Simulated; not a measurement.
# Fermi surface of ZrRh in space group Pm-3m

```
CELL_PARAMETERS angstrom
3.25500 0.00000 0.00000
0.00000 3.25500 0.00000
0.00000 0.00000 3.25500
ATOMIC_POSITIONS crystal
Zr 0.50000 0.50000 0.50000
Rh 0.00000 0.00000 0.00000
```

The calculation used an electronic-structure code, DFT PBE, scalar-relativistic, plane waves, PAW; levels and slopes on a dense k mesh at the converged density. No spin polarisation. The levels come from a k mesh of 34×34×34 points. The geometry was not relaxed (residual pressure 6 GPa).

### 1. The sheets

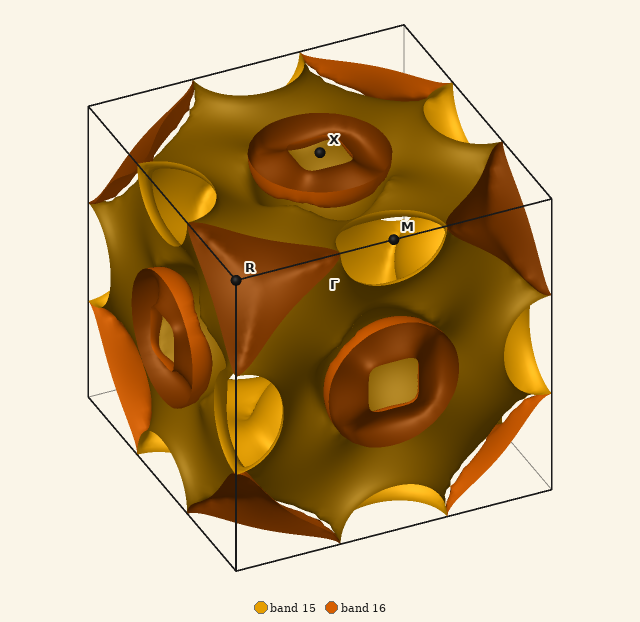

Fermi surface of this crystal. Each colour is one band. The brighter face of a sheet looks towards empty states.

Q: Describe the Fermi surface sheet by sheet.

A: Two bands cross the Fermi level; this is a three-dimensional metal.

Band 15: a sheet that is open in all directions, neither an electron nor a hole pocket (the band is filled at R and X and empty at Γ and M).
Band 16: one electron pocket centred at R (6.9 % of the zone) and three electron pockets in a ring or shell around X (each 1.1 % of the zone).
A pocket cut by a face of the zone is counted once with the part on the opposite face.

Q: How large are the density of states and the plasma frequency?

A: The density of states at the Fermi level is 1.9 states/eV per primitive cell. The intraband plasma frequency is 6.7 eV in all directions.

### 2. Weight on the atoms

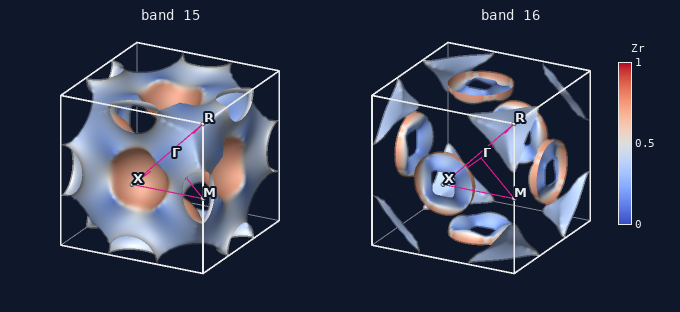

Fermi surface of this crystal, coloured by the weight of the states on Zr (Voronoi cells).

Q: On which elements do the states at the Fermi level lie?

A: Band 15: Rh (53 %) and Zr (47 %). Band 16: Rh (62 %) and Zr (38 %).

### 3. Cuts and bands

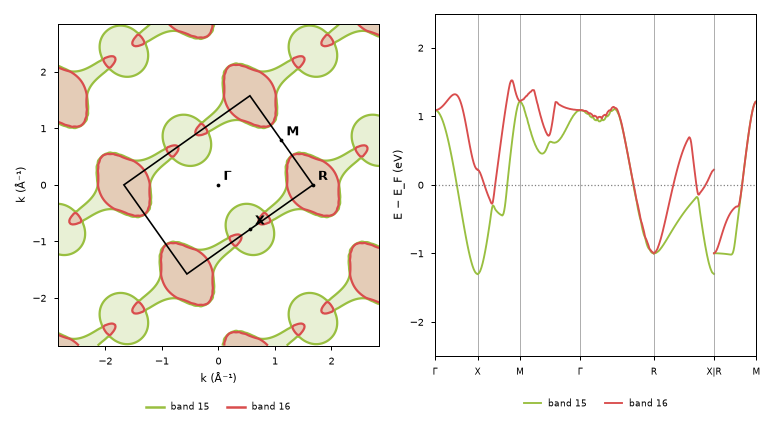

This crystal: cut through the Fermi surface in the plane through Γ, R and M, filled states shaded, and the bands that cross the Fermi level.

Q: For each band, read its level at the labelled points (eV from the Fermi level).

A:
```csv
band,Γ,R,M,X
band 15,+1.09,−1.00,+1.22,−1.30
band 16,+1.09,−1.00,+1.22,+0.22
```

Negative values are filled states.

Spin-orbit coupling is left out; with Zr and Rh it can split, shift or remove sheets. Necks and pockets thinner than about two mesh steps aren't resolved, so separate pockets may in truth be joined.

Cost: 36 s on 1 thread of Arm Neoverse V1, with other jobs on the host, peak memory 0.62 GiB.
